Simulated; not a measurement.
Mg: several calculations on one system

## 1. Relaxation

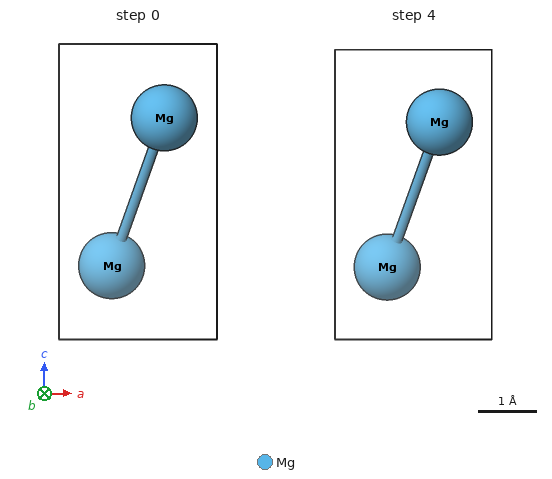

The structure of a crystal of Mg (set up in P6_3/mmc) before (left) and after (right) a relaxation, at one scale.

The picture is a ball-and-stick view of the cell of the calculation, seen along the b axis.

Level of theory: DFT LDA, scalar-relativistic, plane waves, PAW. Set-up: plane-wave cutoff 420 eV; k-point mesh 18 × 18 × 8; occupations gaussian; smearing width 0.1 eV; no spin polarisation; cell and atoms relaxed; force threshold 0.005 eV/Å; at most 80 steps.

### What changed between the two?

Over 3 accepted moves (4 points after the start) the energy falls by 3.7 meV per atom. All forces vanish by symmetry, so only the cell relaxes. Pressure: −1.34 GPa at the start and 0.01 GPa at the end. The SCF was repeated once at an unchanged geometry on a basis and grid sized afresh for the cell, which shifted the energy by less than 0.05 meV per atom at most. The atoms keep their places relative to the cell (all moves are under 0.005 Å). Cell: a = b 3.172 → 3.145 Å (−0.9 %), c 5.141 → 5.043 Å (−1.9 %). Volume −3.6 %. Some distances before and after: Mg–Mg 3.156 → 3.107 Å, Mg–Mg 3.172 → 3.145 Å. The space group stays P6_3/mmc (No. 194). Cost: 7.8 s on 4 threads of Intel(R) Xeon(R) Processor @ 2.70GHz, on a shared host, peak memory 0.43 GiB.

## 2. Relaxation

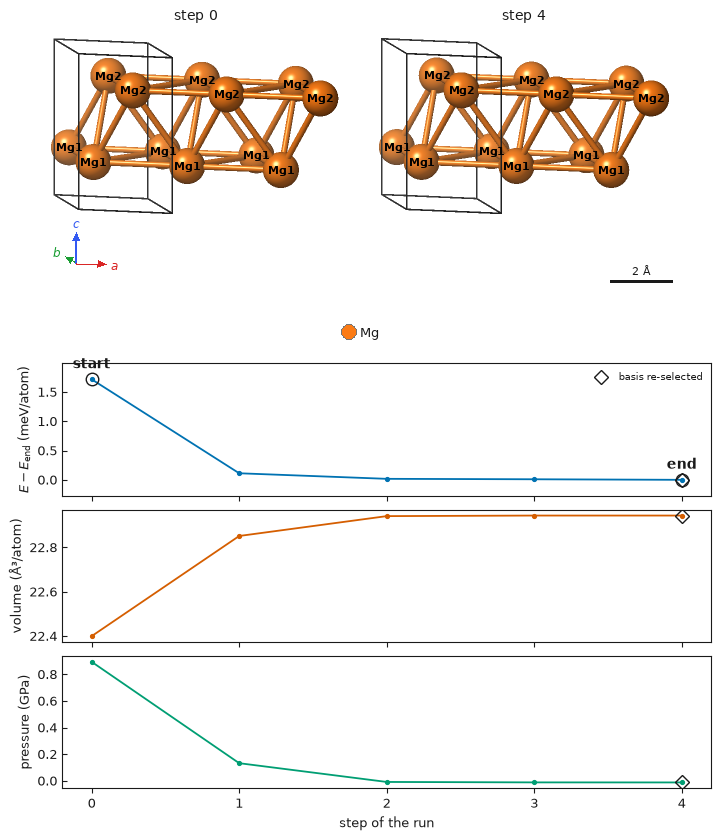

First and last geometry of a relaxation of a crystal of Mg (set up in P6_3/mmc), with the history of the run. A ball-and-stick model of the cell of the calculation, repeated 3 × 2 × 1 with one cell outlined, seen slightly off an axis.

Computed with an electronic-structure code, DFT PBE, scalar-relativistic, plane waves, PAW.

Input file:
```yaml
crystal:
  lattice:
    - [3.17202329, 0.0, 0.0]
    - [-1.58601164, 2.74705275, 0.0]
    - [0.0, 0.0, 5.1412049]
  atoms:
    - { symbol: Mg, position: [0.33333333, 0.66666667, 0.25] }
    - { symbol: Mg, position: [0.66666667, 0.33333333, 0.75] }
basis:
  ecutwfc: 420
kpoints:
  mp_grid: { grid: [18, 18, 8] }
hamiltonian:
  xc: pbe
scf:
  occupations: { method: gaussian, width: 0.1 }
output:
  forces: true
  stress: true
  eigenvalues: true
  write_density: true
  write_potential: true
  elf: true
  volumetric_format: npy
relax:
  adjacent_minimum: "off"
  f_tol: 0.005
  max_steps: 80
  cell: { stress_tol: 0.05 }
```

Command:
```bash
dft run input.yaml --threads 4 --pin off --max-ram 8192MiB --backend cpu --events-out ev --progress --plain --runs-dir out
```

**Did the run converge, and what did it change?**

It converged. No atom moves by more than 0.005 Å relative to the cell. The drawn cell changes as follows: a = b 3.172 → 3.209 Å (+1.2 %), c 5.141 → 5.146 Å (+0.1 %); the volume changes by +2.4 %. Some distances before and after: Mg1–Mg1 3.172 → 3.209 Å, Mg1–Mg2 3.156 → 3.171 Å. The space group stays P6_3/mmc (No. 194). After 3 accepted moves (4 points after the start) the energy has fallen by 1.7 meV per atom. All forces vanish by symmetry, so only the cell relaxes. Pressure: 0.89 GPa at the start and −0.01 GPa at the end. At 1 point the geometry stayed and the basis and grid were re-selected for the new cell (energy shift of less than 0.05 meV per atom at most each time). Cost: 7.4 s on 4 threads of Intel(R) Xeon(R) Processor @ 2.70GHz, on a shared host, peak memory 0.45 GiB.

## 3. Defect

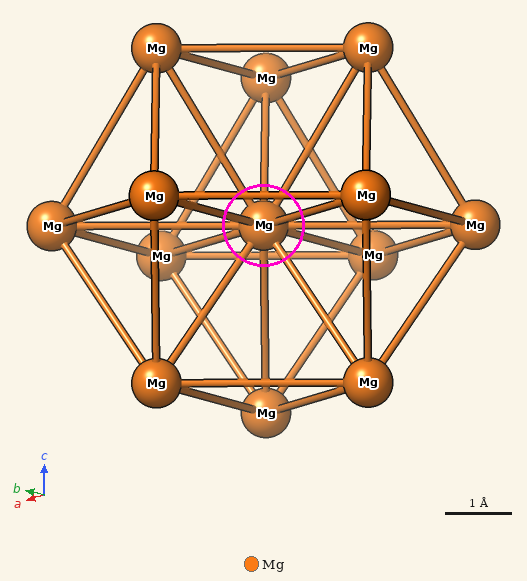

Perfect Mg. The picture is a ball-and-stick view of the atoms within 3.8 Å of one point, seen from a free direction.

These are results of DFT PBE, scalar-relativistic, plane waves, PAW, not measurements. (plane-wave cutoff 420 eV; k-point mesh 3 × 3 × 3; occupations gaussian; smearing width 0.1 eV; no spin polarisation) The cell is small and the k-mesh coarse, so the numbers are rough. The axes drawn are those of the host's conventional cell.

A magnesium atom is taken out (a vacancy) at the ringed place, in charge state 0. The supercell has 36 sites, and the atoms are relaxed at the host's cell.

Q: Predict the relaxed surroundings of the defect.

A: Around the empty Mg site the host had 12 Mg at 3.17 to 3.21 Å; after relaxation the nearest atoms are 12 Mg at 3.15 to 3.20 Å. Relaxing the atoms from the host's sites lowers the energy by 0.01 eV. At a tolerance of 0.02 Å the relaxed supercell has space group P-6m2.

The relaxed defect, seen from the same direction:

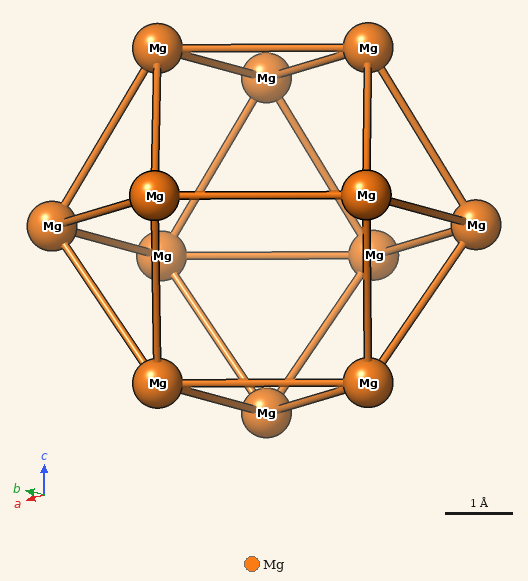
